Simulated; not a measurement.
**What a change does: single-point calculation on TaO2**

System: TaO2 (P4₂/mnm, 6 atoms in the cell).
Method of the first run: DFT PBEsol, scalar-relativistic, plane waves, PAW, no spin polarisation.

The structure derives from a Materials Project entry. Text and figures count atoms from 1; the logs count them from 0 in places.

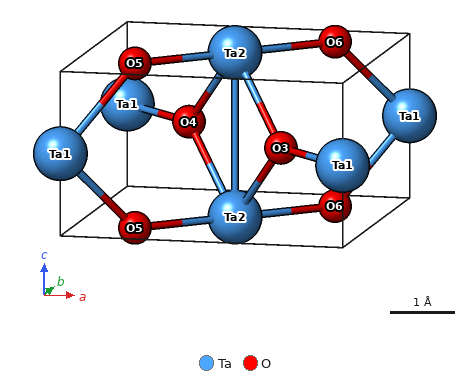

Fig. 1: The structure as given in the input (ball-and-stick view of the cell of the calculation, seen slightly off an axis; atoms are numbered from 1 in the order of the input). An atom can appear more than once, as a periodic image. Near neighbours in the periodic cell (some may lie outside the picture): Ta has 6 O at 1.85 to 1.90 Å and 2 Ta at 2.62 Å; O has 3 Ta at 1.85 to 1.90 Å.

## Input, the first run
```yaml
crystal:
  lattice:
    - [4.5548691946, 0.0, 0.0]
    - [0.0, 4.5548691946, 0.0]
    - [0.0, 0.0, 2.6227582083]
  atoms:
    - { symbol: Ta, position: [0.0, 0.0, 0.5] }
    - { symbol: Ta, position: [0.5, 0.5, 0.0] }
    - { symbol: O, position: [0.7134360094, 0.2865639906, 0.5] }
    - { symbol: O, position: [0.2865639906, 0.7134360094, 0.5] }
    - { symbol: O, position: [0.2134360094, 0.2134360094, 0.0] }
    - { symbol: O, position: [0.7865639906, 0.7865639906, 0.0] }
basis:
  ecutwfc: 420
kpoints:
  mp_grid: { grid: [10, 10, 16] }
hamiltonian:
  xc: pbesol
scf:
  occupations: { method: gaussian, width: 0.15 }
output:
  forces: true
  stress: true
  eigenvalues: true
```

Launched with:
```bash
dft run input.yaml --threads 2 --pin off --max-ram 5120MiB --backend cpu --events-out ev --progress --plain --runs-dir out
```

Hardware: 2 threads of AMD EPYC (Zen 5), 32 GiB of memory available, shared host.

## Output, shortened to warnings, some set-up lines, iterations and results (the first run)
```
Basis set: ecut = 420 eV, 1073 PW (Γ), exchange–correlation on 64×64×36 points (8 copies of the dense FFT grid, shifted against one another)
Symmetry: 16 space group operations
k-points: 189 of 1600
Initial density: superposition of atomic densities (neutral atoms: chi_scale 0, normalization atom), corrected by the library's trained network
[...]
SCF iter   1: F=—  HF=-21857.481194 eV  |F-HF|=—  |Δ(HF+E_count)|=         —  Δρ=1.51e-2  dr2=6.53e-2  ethr=1.77e-3  ⟨swp⟩=5.6  Hψ=25795  notcnv=0  defer=1
SCF iter   2: F=—  HF=-21857.467759 eV  |F-HF|=—  |Δ(HF+E_count)|=   1.34e-2  Δρ=8.70e-3  dr2=2.35e-2  ethr=1.31e-4  ⟨swp⟩=2.0  Hψ=11453  notcnv=0  defer=119
SCF iter   3: F=—  HF=-21857.461055 eV  |F-HF|=—  |Δ(HF+E_count)|=   6.70e-3  Δρ=1.88e-3  dr2=1.13e-3  ethr=4.70e-5  ⟨swp⟩=2.0  Hψ=8842  notcnv=0  defer=119
SCF iter   4: F=—  HF=-21857.460946 eV  |F-HF|=—  |Δ(HF+E_count)|=   1.09e-4  Δρ=4.23e-4  dr2=7.67e-5  ethr=2.26e-6  ⟨swp⟩=2.1  Hψ=8067  notcnv=0  defer=119
SCF iter   5: F=—  HF=-21857.460878 eV  |F-HF|=—  |Δ(HF+E_count)|=   6.82e-5  Δρ=8.71e-5  dr2=4.48e-6  ethr=1.53e-7  ⟨swp⟩=2.4  Hψ=10030  notcnv=0  defer=119
SCF iter   6: F=—  HF=-21857.460880 eV  |F-HF|=—  |Δ(HF+E_count)|=   1.97e-6  Δρ=2.03e-5  dr2=2.17e-7  ethr=8.96e-9  ⟨swp⟩=2.5  Hψ=8765  notcnv=0  defer=119
SCF iter   7: F=-21857.460880 eV  HF=-21857.460880 eV  |F-HF|=2.87e-9  |Δ(HF+E_count)|=   1.75e-7  Δρ=4.27e-6  dr2=9.08e-9  ethr=2.00e-10  ⟨swp⟩=9.4  Hψ=23985  notcnv=0
SCF 1 converged in 7 iterations: F = -21857.460880 eV  dr2 = 9.08e-9
SCF converged after 7 iterations
Free energy (F): -21857.460880 eV
Harris-Foulkes:  -21857.460880 eV  (|F-HF|=2.87e-9)
Internal energy: -21857.441603 eV  (E = F + TS)
E sigma→0 (E₀):  -21857.451241 eV
Entropy (-TS):   -0.019277 eV (-3.213 meV/atom)
Fermi energy:    18.916722 eV
--- Per-component energies (eV) ---
  E_band       = -116.249035
  E_kinetic    = 1487.355771
  E_local      = -2424.586857  (includes V_loc(G=0)·N_el)
  E_nonlocal   = 240.210573
  E_hartree    = 882.797985
  E_xc         = -737.763270
  E_vxc        = -797.629843  (∫ρ·V_xc dr)
  E_paw        = -17166.725223  (= ΣΔE_a)
  E_vpaw       = -387.207833  (= ΣTr[D̂ρ^β])
  E_aug_tail   = 0.010869  (compensation charges beyond the density's cutoff)
  E_ewald      = -4139.309896
  E_core_change = 0.568445  (= ΣΔE_core)
  E_smearing   = -0.019277  (= −TS)
  E_closure    = 0.000000  (closes the sum)
  Σ components = -21857.460880   (vs F -21857.460880, Δ=0.00e0)
--- Forces (eV/Å), atoms counted from 1 ---
  atom   1  Ta     0.00000000    -0.00000000     0.00000000
  atom   2  Ta     0.00000000     0.00000000     0.00000000
  atom   3  O      0.71079851    -0.71079851     0.00000000
  atom   4  O     -0.71079851     0.71079851     0.00000000
  atom   5  O      0.71079851     0.71079851     0.00000000
  atom   6  O     -0.71079851    -0.71079851     0.00000000
  max |Σ_I F_I| component: 0.00e0 eV/Å
--- Stress (GPa, compression-positive) ---
      117.965265       0.000000       0.000000
        0.000000     117.965265       0.000000
        0.000000       0.000000     120.114535
  P = ⅓ Tr σ = 118.6817 GPa (1186.817 kbar)
```

The second run used a changed input.

## The two runs side by side

```tsv
quantity	the first run	the second run
outcome	converged	converged
free energy per atom (eV)	−3642.9101	−3643.3016
energy per atom, smearing taken to zero (eV)	−3642.9085	−3643.2993
gap on the mesh (eV)	0.00	0.00
pressure (GPa)	118.68	67.18
volume per atom (Å³)	9.07	9.86
largest force (eV/Å)	1.005	1.629
SCF iterations	7	7
irreducible k-points	189	189
plane waves at Γ	1073	1153
wall time (shared host)	2.4 s	2.4 s
```

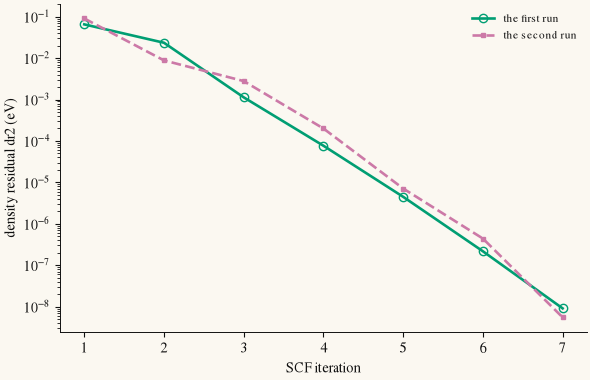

Fig. 2: Convergence of the two runs: density residual dr2 against the SCF iteration. The first run takes 7 iterations in all, and the second run takes 7.

Which change of the input explains these differences?

The change (lines with − go, lines with + come):
```diff
-    - [0.0, 0.0, 2.6227582083]
+    - [0.0, 0.0, 2.8508241395]
```

With the same functional and potentials, the second run lies 391.5 meV per atom lower. The pressure goes from 118.68 to 67.18 GPa. The largest force goes from 1.005 to 1.629 eV/Å. The volume per atom goes from 9.07 to 9.86 Å³. The number of SCF iterations is the same. The plane waves at Γ go from 1073 to 1153.

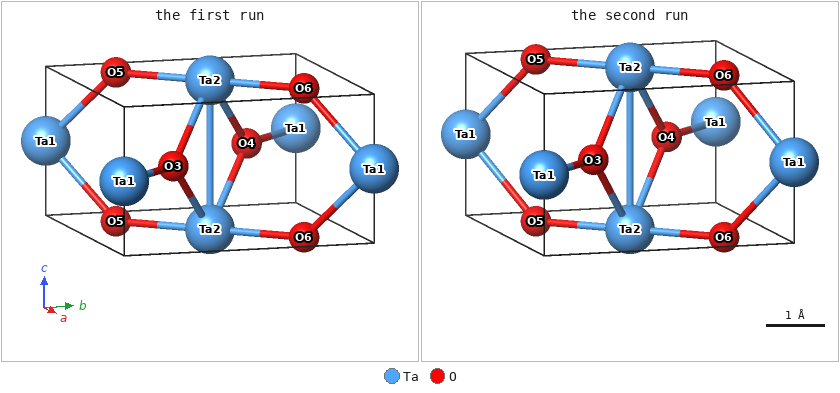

Fig. 3: The two input geometries at one scale (ball-and-stick view of the cell of the calculation, seen slightly off an axis). No atom moves by more than 0.005 Å relative to the cell. Cell: a = b stay at 4.555 Å, c 2.623 → 2.851 Å (+8.7 %). Volume +8.7 %. Among the contacts that change: Ta1–Ta1 2.623 → 2.851 Å, Ta1–O5 1.900 → 1.980 Å.

## Output, shortened to warnings, some set-up lines, iterations and results (the second run)
```
Basis set: ecut = 420 eV, 1153 PW (Γ), exchange–correlation on 64×64×40 points (8 copies of the dense FFT grid, shifted against one another)
Symmetry: 16 space group operations
k-points: 189 of 1600
Initial density: superposition of atomic densities (neutral atoms: chi_scale 0, normalization atom), corrected by the library's trained network
[...]
SCF iter   1: F=—  HF=-21859.833594 eV  |F-HF|=—  |Δ(HF+E_count)|=         —  Δρ=1.64e-2  dr2=9.06e-2  ethr=1.77e-3  ⟨swp⟩=5.4  Hψ=25413  notcnv=0
SCF iter   2: F=—  HF=-21859.811755 eV  |F-HF|=—  |Δ(HF+E_count)|=   2.18e-2  Δρ=5.18e-3  dr2=8.81e-3  ethr=1.81e-4  ⟨swp⟩=2.1  Hψ=9121  notcnv=0
SCF iter   3: F=—  HF=-21859.810406 eV  |F-HF|=—  |Δ(HF+E_count)|=   1.35e-3  Δρ=2.42e-3  dr2=2.79e-3  ethr=1.76e-5  ⟨swp⟩=1.2  Hψ=5737  notcnv=0
SCF iter   4: F=—  HF=-21859.809755 eV  |F-HF|=—  |Δ(HF+E_count)|=   6.51e-4  Δρ=4.94e-4  dr2=2.00e-4  ethr=5.58e-6  ⟨swp⟩=2.5  Hψ=8819  notcnv=0
SCF iter   5: F=—  HF=-21859.809764 eV  |F-HF|=—  |Δ(HF+E_count)|=   8.56e-6  Δρ=1.25e-4  dr2=7.11e-6  ethr=4.01e-7  ⟨swp⟩=2.3  Hψ=8717  notcnv=0
SCF iter   6: F=—  HF=-21859.809707 eV  |F-HF|=—  |Δ(HF+E_count)|=   5.69e-5  Δρ=2.92e-5  dr2=4.40e-7  ethr=1.42e-8  ⟨swp⟩=2.0  Hψ=8562  notcnv=0
SCF iter   7: F=-21859.809707 eV  HF=-21859.809707 eV  |F-HF|=4.93e-9  |Δ(HF+E_count)|=   3.48e-7  Δρ=4.12e-6  dr2=5.51e-9  ethr=2.00e-10  ⟨swp⟩=9.4  Hψ=24601  notcnv=0
SCF 1 converged in 7 iterations: F = -21859.809707 eV  dr2 = 5.51e-9
SCF converged after 7 iterations
Free energy (F): -21859.809707 eV
Harris-Foulkes:  -21859.809707 eV  (|F-HF|=4.93e-9)
Internal energy: -21859.781658 eV  (E = F + TS)
E sigma→0 (E₀):  -21859.795683 eV
Entropy (-TS):   -0.028049 eV (-4.675 meV/atom)
Fermi energy:    17.486818 eV
--- Per-component energies (eV) ---
  E_band       = -191.660270
  E_kinetic    = 1466.599158
  E_local      = -2514.198151  (includes V_loc(G=0)·N_el)
  E_nonlocal   = 235.048149
  E_hartree    = 897.039704
  E_xc         = -732.595265
  E_vxc        = -790.954432  (∫ρ·V_xc dr)
  E_paw        = -17162.464246  (= ΣΔE_a)
  E_vpaw       = -382.245250  (= ΣTr[D̂ρ^β])
  E_aug_tail   = 0.010314  (compensation charges beyond the density's cutoff)
  E_ewald      = -4049.789767
  E_core_change = 0.568445  (= ΣΔE_core)
  E_smearing   = -0.028049  (= −TS)
  E_closure    = 0.000000  (closes the sum)
  Σ components = -21859.809707   (vs F -21859.809707, Δ=0.00e0)
--- Forces (eV/Å), atoms counted from 1 ---
  atom   1  Ta     0.00000000    -0.00000000     0.00000000
  atom   2  Ta     0.00000000     0.00000000     0.00000000
  atom   3  O     -1.15161190     1.15161190     0.00000000
  atom   4  O      1.15161190    -1.15161190     0.00000000
  atom   5  O     -1.15161190    -1.15161190     0.00000000
  atom   6  O      1.15161190     1.15161190     0.00000000
  max |Σ_I F_I| component: 2.22e-16 eV/Å
--- Stress (GPa, compression-positive) ---
       78.038255       0.000000       0.000000
        0.000000      78.038255       0.000000
        0.000000       0.000000      45.457877
  P = ⅓ Tr σ = 67.1781 GPa (671.781 kbar)
```

For both runs: Spin–orbit coupling is left out, which matters for Ta. For the first run: The cell is under a pressure of 119 GPa at this level, so it is not at its volume of zero pressure. For the second run: The cell is under a pressure of 67 GPa at this level, so it is not at its volume of zero pressure.
